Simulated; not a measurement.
# Fermi surface of LaAg (P4/mmm)

```xyz
2
Lattice="3.8080 0.0000 0.0000 0.0000 3.8080 0.0000 0.0000 0.0000 3.8183" Properties=species:S:1:pos:R:3 pbc="T T T"
La    1.9040    1.9040    1.9091
Ag    0.0000    0.0000    0.0000
```

Theory: DFT PBE, scalar-relativistic, plane waves, PAW; levels and slopes on a dense k mesh at the converged density. No spin polarisation. k mesh for the levels: 24×24×24. Cell and positions as given, without relaxation. The cell comes from a database of computed structures, not from a measurement.

Part 1: The sheets

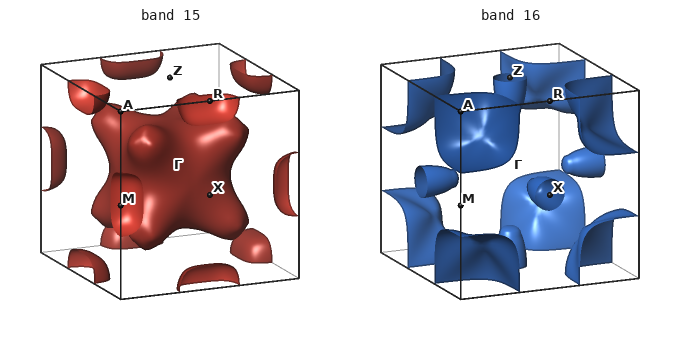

Fermi surface of this crystal. Each panel holds one band. The brighter face of a sheet looks towards empty states.

> What does each sheet look like, and where are the electron and hole pockets?

Two bands cross the Fermi level; this is a three-dimensional metal.

Band 15: one hole pocket centred at Γ (18 % of the zone), one hole pocket centred at M (1.5 % of the zone) and two hole pockets centred at R (each 1.4 % of the zone).
Band 16: one electron pocket centred at A (20 % of the zone), one electron pocket centred at Z (0.75 % of the zone) and two electron pockets centred at X (each 0.64 % of the zone).
A pocket cut by a face of the zone is counted once with the part on the opposite face.

Part 2: Cuts and bands

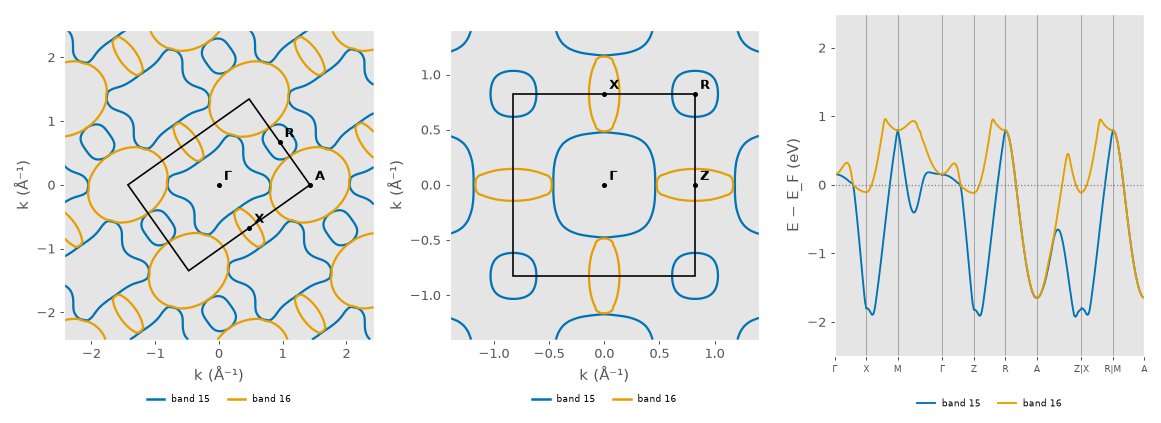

This crystal: cuts through the Fermi surface in the plane through Γ, A and R and the plane through Γ, Z and R, and the bands that cross the Fermi level.

> For each band, read its level at the labelled points (eV from the Fermi level).

```tsv
band	Γ	Z	M	A	R	X
band 15	+0.15	−1.82	+0.80	−1.65	+0.79	−1.80
band 16	+0.16	−0.12	+0.80	−1.65	+0.80	−0.11
```

Negative values are filled states.

Part 3: Weight on the atoms

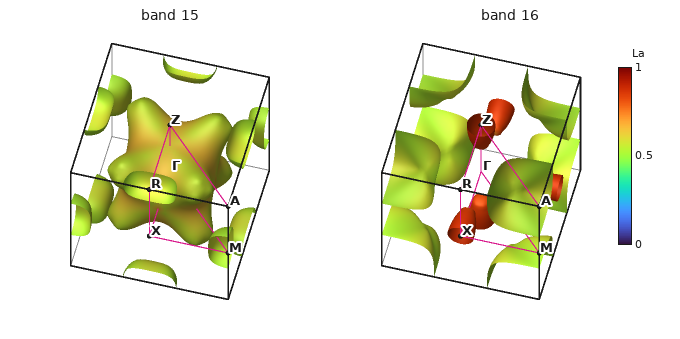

Fermi surface of this crystal, coloured by the weight of the states on La (Voronoi cells).

> On which elements do the states at the Fermi level lie?

Band 15: La (59 %) and Ag (41 %). Band 16: La (71 %) and Ag (29 %).

Spin-orbit coupling is left out; with La and Ag it can split, shift or remove sheets. Necks and pockets thinner than about two mesh steps aren't resolved, so separate pockets may in truth be joined.

The run (self-consistency and the dense mesh) took 48 s on 1 thread of Arm Neoverse V2 (shared host), peak memory 0.85 GiB.
